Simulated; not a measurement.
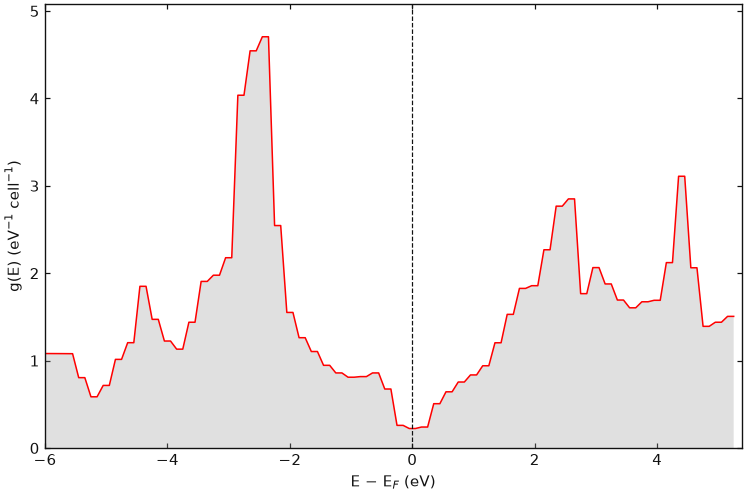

Density of states. Energies are counted from the Fermi level.

Input of the run:

```yaml
crystal:
  lattice:
    - [-1.6069, 1.6069, 3.91495]
    - [1.6069, -1.6069, 3.91495]
    - [1.6069, 1.6069, -3.91495]
  atoms:
    - { symbol: W, position: [0.0, 0.0, 0.0] }
    - { symbol: Si, position: [0.6653, 0.6653, 0.0] }
    - { symbol: Si, position: [0.3347, 0.3347, 0.0] }
kpoints:
  mp_grid: { grid: [12, 12, 12] }
scf:
  occupations: { method: fermi_dirac, width: 0.05 }
hamiltonian:
  xc: pbesol
  pseudopotentials: { kind: all_electron, lapw: { basis_error: 0.002 } }
output:
  forces: true
  stress: true
  eigenvalues: true
  dos: { projected: false, de: 0.2, e_range: [-14, 8] }
```

System: WSi₂, space group I4/mmm (No. 139), 3 atoms in the primitive cell.

PBEsol, all-electron LAPW, no spin polarisation, no spin-orbit coupling, 12×12×12 k mesh in the self-consistent step, Fermi-Dirac smearing of 0.05 eV.

Metal or insulator, and how many states lie at the Fermi level?

It is a metal. The density of states at the Fermi level is about 0.24 per eV and cell (mean within 0.25 eV), or 0.079 per atom.

The density of states comes from the program's own step for it, whose mesh and broadening can differ from those of the self-consistent step. Spin-orbit coupling is left out, which matters for W.

Time and hardware: the run behind this (3 atoms in its input) took 27 s on 2 threads of Arm Neoverse V2, with a peak memory of 0.66 GiB. Launch command: `dft run input.yaml --threads 2 --pin off --max-ram 8192MiB --backend cpu --events-out ev --progress --plain --runs-dir out`. The host was shared, and the program was a development build.
